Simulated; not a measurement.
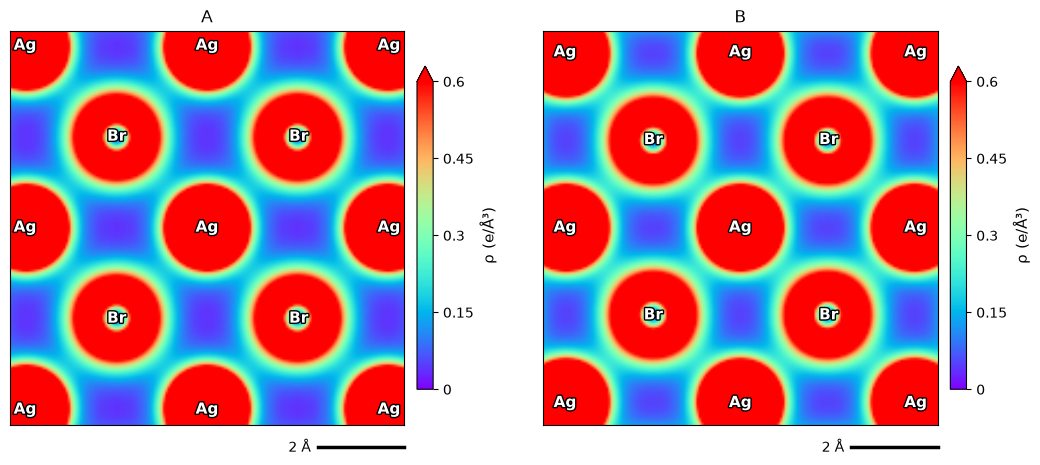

AgBr. The valence charge density (pseudo) of two cells that differ in size, on the (011) plane of each (indices in the axes of the calculation cell), at one length scale and on one colour scale; one has 23.6 and the other 26.4 Å³ an atom.

Method: DFT PBE, scalar-relativistic, plane waves, PAW.

The density is the valence pseudo-density of a PAW calculation; it isn't the true density close to the nuclei.

Which is the denser cell? Describe the effect of the change.

Answer. Panel B is the smaller cell, by 11 % in volume. From the larger cell to the smaller, the shortest Ag–Br contact goes from 2.98 to 2.87 Å, and the density at its midpoint from 0.19 to 0.23 e/Å³; the pressure goes from −2.0 to 2.3 GPa.

Timing: of two timed runs behind this (PBE single point; inputs of 2 atoms), the shorter took 1.6 s of wall time and the longer 1.7 s, on one thread of Arm Neoverse V2. The hosts were shared with other jobs. The program was a development build.
